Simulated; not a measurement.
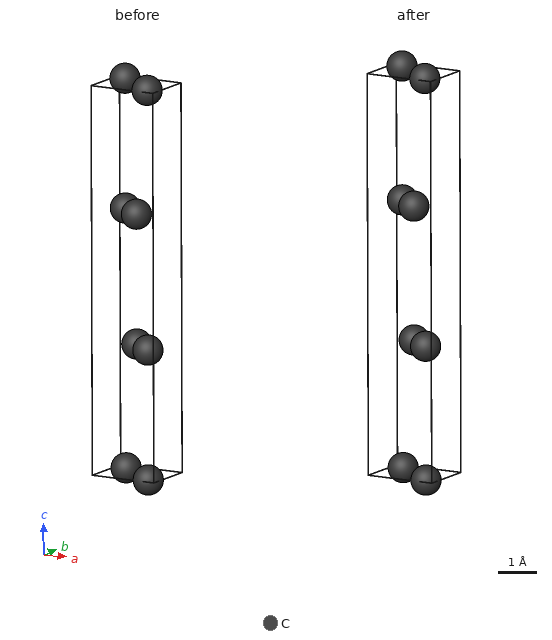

Left: a symmetric starting cell of C. Right: the same structure after one change, at the same scale. Style: ball-and-stick. Shown: the conventional cell (3 times the calculation's cell), slightly off an axis. Lengths and directions refer to the drawn axes.

Computed with DFT LDA, scalar-relativistic, plane waves, PAW. Settings: plane-wave cutoff 420 eV; k-point mesh 16 × 16 × 10; occupations gaussian; smearing width 0.05 eV; no spin polarisation.

> What distinguishes the right structure from the left one?

All lengths are scaled by +3.1 % (volume +9.5 %), the atoms keeping their fractional coordinates. No relaxation follows. The starting cell wasn't computed here and needn't be at equilibrium, so pressure and forces aren't due to the change alone.

> And its effect?

The pressure is −24.4 GPa (not all of it need come from the change, since the unchanged cell can be under pressure at this level too). The principal stresses (compression positive) are −1.1 GPa along c and −36.1 GPa across it. The forces stay under 0.01 eV/Å. Near-neighbour distances before and after: C–C 1.418 → 1.462 Å. The space group stays C2/m (No. 12).

Timing: the LDA single point behind this (2 atoms in its input) took 10 s on one thread (processor not recorded). Launch command: `dft run input.yaml --threads 1 --pin off --max-ram 1331MiB --backend cpu --events-out ev --progress --plain --runs-dir out`. The program was a development build.
